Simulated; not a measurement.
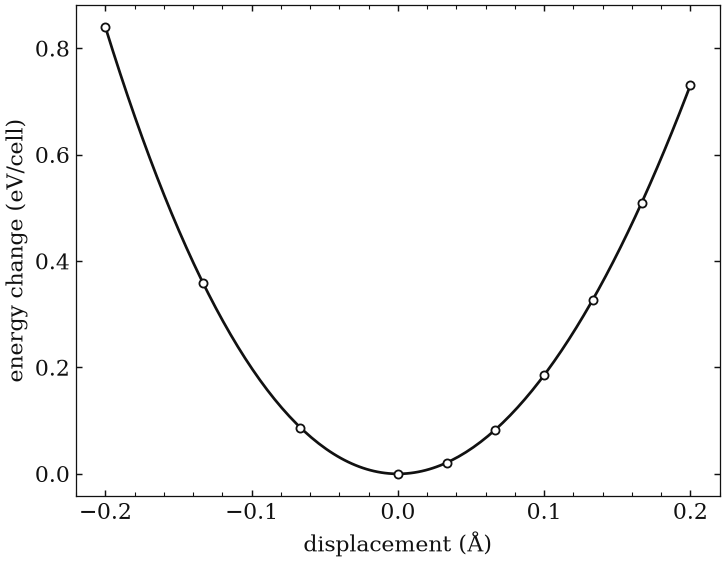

The plot gives the computed energy change against displacement for SiO₂, space group P6_422 (No. 181).

The given structure:
```
CELL_PARAMETERS angstrom
5.08022 0.00000 0.00000
-2.54011 4.39960 0.00000
0.00000 0.00000 5.55837
ATOMIC_POSITIONS crystal
Si 0.00000 0.50000 0.33333
Si 0.50000 0.50000 0.66667
Si 0.50000 0.00000 0.00000
O 0.58451 0.79225 0.83333
O 0.79225 0.58451 0.50000
O 0.79225 0.20775 0.16667
O 0.41549 0.20775 0.83333
O 0.20775 0.41549 0.50000
O 0.20775 0.79225 0.16667
```

Computed with an electronic-structure code: one atom of a crystal moved along a line, all else fixed, by plane-wave density functional theory with PAW datasets, free energies less that of the undisturbed cell, pressure positive in compression; scalar-relativistic. Level: PBEsol, no spin polarisation.

- wave cutoff: 420 eV
- k mesh: 6×6×4
- occupations: Gaussian
- smearing width: 0.05 eV
- k shift: (0, 0, 0) (mesh steps)
- start: relaxed
- moved atom: 4
- direction: (0.7071, −0.7071, 0) (Cartesian unit vector)

From this curve and the settings, what does the calculation give for the force along the direction (sum over moved atoms), pressure and gap on the k mesh at the same points?

The force along the direction (sum over moved atoms) falls from 8.9 eV/Å at displacement −0.2000 Å to −7.2 eV/Å at 0.2000 Å, and changes sign near 0.000 Å. The pressure goes from 3.119 GPa at displacement −0.2000 Å to 1.810 GPa at 0.2000 Å, not monotonically, with a low of −0.014 GPa at 0.0333 Å. The gap on the k mesh stays open and runs from 5.451 eV at displacement −0.2000 Å to 5.410 eV at 0.2000 Å, with its largest value, 5.553 eV, at 0.0000 Å.

```csv
displacement (Å),force along the direction (sum over moved atoms) (eV/Å),pressure (GPa),gap on the k mesh (eV)
-0.2000,8.9,3.119,5.451
-0.1333,5.6,1.475,5.500
-0.0667,2.6,0.450,5.534
0.0000,0.0,0.003,5.553
0.0333,-1.3,-0.014,5.540
0.0667,-2.5,0.101,5.523
0.1000,-3.7,0.344,5.502
0.1333,-4.9,0.712,5.476
0.1667,-6.0,1.203,5.446
0.2000,-7.2,1.810,5.410
```

Run times: 10 of the runs behind this (PBEsol single point; inputs of 9 atoms) took 3.8 to 11 s of wall time each (median 9.9 s), on 2 threads of Intel Xeon at 2.6 GHz (Ice Lake). Launch command: `dft run input.yaml --threads 2 --pin off --max-ram 5120MiB --backend cpu --events-out ev --progress --plain --runs-dir out`. The hosts were shared with other jobs. The program was a development build.
